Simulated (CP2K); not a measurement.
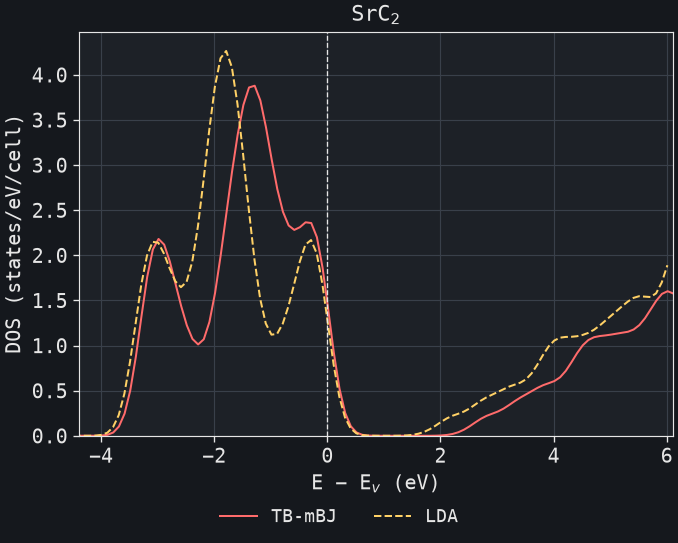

Total densities of states of SrC₂, space group I4/mmm (No. 139), 3 atoms in the primitive cell (a = 4.114 Å, c = 6.766 Å (tetragonal axes)), by two methods on the same cell. The DOS curves are built from the levels of the k mesh with Gaussians 0.55 eV wide, which also blur the band edges; ripples of that width can come from the mesh. Each is counted from its own valence-band top.

Question: What changes from one method to the other?

Answer: TB-mBJ gives a gap of 2.41 eV and LDA gives a gap of 1.78 eV. In the window shown, the tallest filled peak lies at −1.3 eV in TB-mBJ and −1.8 eV in LDA.

Settings. TB-mBJ: POTENTIAL_UZH Sr GTH-PBE-q10, C GTH-PBE-q4; TZVP-MOLOPT-PBE-GTH basis, no spin polarisation, no spin-orbit coupling, 9×9×9 k mesh, Fermi-Dirac smearing of 0.01 eV (CP2K 2026.2). LDA: GTH_POTENTIALS Sr GTH-PADE-q10, C GTH-PADE-q4; TZVP-MOLOPT-PBE-GTH basis, no spin polarisation, no spin-orbit coupling, 9×9×9 k mesh, Fermi-Dirac smearing of 0.026 eV (CP2K).

Gaps are the smallest over all k points computed. The basis of atomic orbitals isn't converged, which shifts gaps and empty levels. TB-mBJ: this is a model potential without an energy functional, so only levels have meaning. TB-mBJ: the potentials were made for another functional. LDA, GGA and most meta-GGA functionals understate gaps.

Wall time of the runs with 3 atoms in the input: LDA band structure, 34 s; TB-mBJ band structure, 86 s. They ran on one thread of Arm Neoverse V2. Launch command: `OMP_NUM_THREADS=1 cp2k.psmp -i src2_bands.inp -o src2_bands.out`. The times give a sense of scale, and aren't a controlled comparison. The hosts were shared with other jobs.
